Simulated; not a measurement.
**Ti: geometry relaxation (part 4 of 4)**

Ti (slab, 26 atoms in the cell); DFT PBE, scalar-relativistic, plane waves, PAW, no spin polarisation; cutoff 420 eV, 2×10×1 k-mesh, Gaussian smearing of 0.1 eV. The structure derives from an entry of the Crystallography Open Database. The input holds or restrains some coordinates. It belongs to a series of runs on one base structure; here: stripe of 2 of 6 rows, two steps.

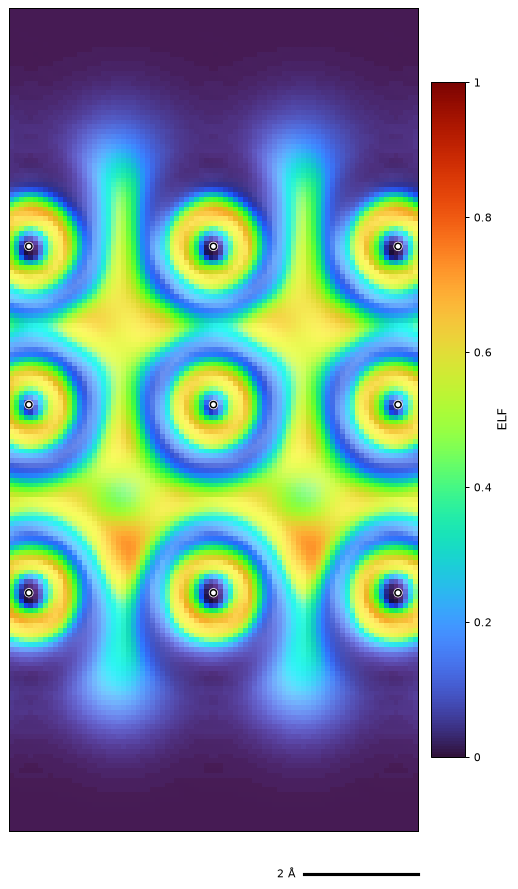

*ELF on the (100) plane of the calculation cell, a cut from vacuum to vacuum. Circles mark the nuclei in the plane (Ti).*

The section cuts through Ti sites. Ti–Ti (2.81 Å): the ELF is about 0.30 at the midpoint; no shared electron pair. The strong features right at Ti lie inside the PAW spheres (semicore, d or f shells) and say nothing about bonding. The plotted fields are those of the smooth pseudo-waves, so they aren't physical inside the PAW spheres.

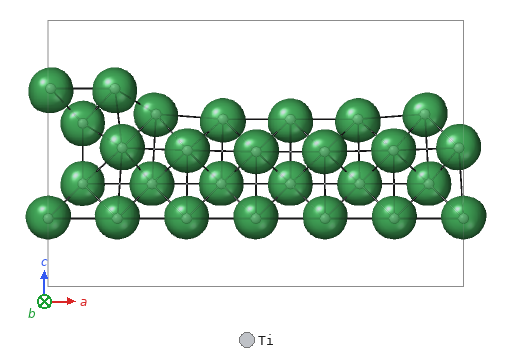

*Isosurface of the valence electron density at 0.3 e/Å³ (green), seen along the b axis. Sticks mark near contacts.*

At this value the density breaks into separate islands; it holds about 80 % of the electrons treated as valence (semicore included). It is pinched off along the Ti–Ti (2.72 Å), Ti–Ti (2.77 Å), Ti–Ti (2.81 Å) and Ti–Ti (2.85 Å) contacts. On the grid the lowest density along these lines, outside the cores, is 0.22 e/Å³ (Ti–Ti, 2.72 Å), 0.21 e/Å³ (Ti–Ti, 2.77 Å), 0.2 e/Å³ (Ti–Ti, 2.81 Å) and 0.2 e/Å³ (Ti–Ti, 2.85 Å).

Results in brief:

```tsv
quantity	value
outcome	converged under the restraints of the input
electrons treated	312
free energy	−64975.8799 eV
Fermi energy	3.119 eV
gap on the k-point mesh	none (metallic)
final volume	1177.11 Å³
largest force (length of the vector) at the end, held atoms and coordinates included	0.667 eV/Å
wall time	9.7 min (CPU time 36 min)
peak memory	4.9 GiB
```

Remarks:

Warnings of the run: the density in the vacuum is higher than it should be, so vacuum levels may be off; the exchange-correlation potential is rough where the density is thin.

Hardware: 4 threads of Intel Xeon 6975P-C (Granite Rapids). The host was shared, and the program was a development build.
